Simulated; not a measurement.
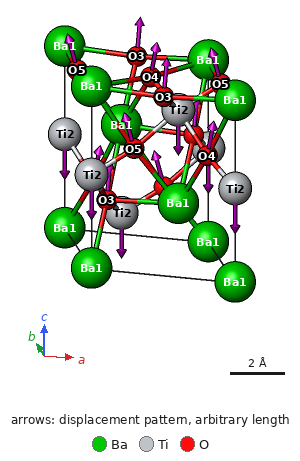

One vibrational mode of crystalline BaTiO3 at the zone centre. Displacements are drawn as purple arrows; their common scale and sign are arbitrary. The picture is a ball-and-stick view of the conventional cell (3 times the calculation's cell), seen slightly off an axis. Lengths and directions refer to the drawn axes.

Theory: DFT PBE, scalar-relativistic, plane waves, PAW.

The input:
```yaml
crystal:
  lattice:
    - [2.863191017, 1.6530641044, 2.3564210855]
    - [-2.863191017, 1.6530641044, 2.3564210855]
    - [0.0, -3.3061282088, 2.3564210855]
  atoms:
    - { symbol: Ba, position: [0.0049604402, 0.0049604402, 0.0049604402] }
    - { symbol: Ti, position: [0.5192105289, 0.5192105289, 0.5192105289] }
    - { symbol: O, position: [0.4883901552, 0.4883901552, 0.9777487706] }
    - { symbol: O, position: [0.4883901552, 0.9777487706, 0.4883901552] }
    - { symbol: O, position: [0.9777487706, 0.4883901552, 0.4883901552] }
basis:
  ecutwfc: 420
kpoints:
  mp_grid: { grid: [6, 6, 6] }
hamiltonian:
  xc: pbe
scf:
  occupations: { method: fixed }
output:
  eigenvalues: true
phonons:
  method: dfpt
  dielectric: true
  rigid_motions: translations
  eigenvectors: true
  qmesh: [2, 2, 2]
  temperatures: { t_max: 1000, t_step: 100 }
  qpath:
    path:
      - [[0.0, 0.0, 0.0], [0.5, 0.5, 0.5], [0.50525139, 0.49474861, 0.5]]
      - [[0.5, -0.49474861, 0.49474861], [0.5, 0.0, 0.0], [0.0, 0.0, 0.0], [0.49737431, -0.49737431, 0.0]]
      - [[0.50262569, 0.0, 0.49737431], [0.5, 0.0, 0.5], [0.0, 0.0, 0.0]]
    npoints: 8
```

Run as
```bash
dft run input.yaml --threads 1 --pin off --max-ram 2560MiB --backend cpu --events-out ev --progress --plain --runs-dir out
```

Frequencies are those without the non-analytic (LO–TO) term.

> Give the symmetry, activity and frequency of this mode.

This is the A₁ mode at 38.7 meV, optical level 6 of 8, counted from below, infrared- and Raman-active by symmetry. The Ba atoms hardly move; the kinetic energy is shared as Ti 54 %, O 46 %. Its infrared intensity is 30 (D/Å)²/amu.

Cost: the PBE phonon run behind this took 10 min (wall time) on one thread of Intel Xeon Platinum 8375C (Ice Lake), with a peak memory of 1.2 GiB. The host was shared with other jobs. The program was a development build.
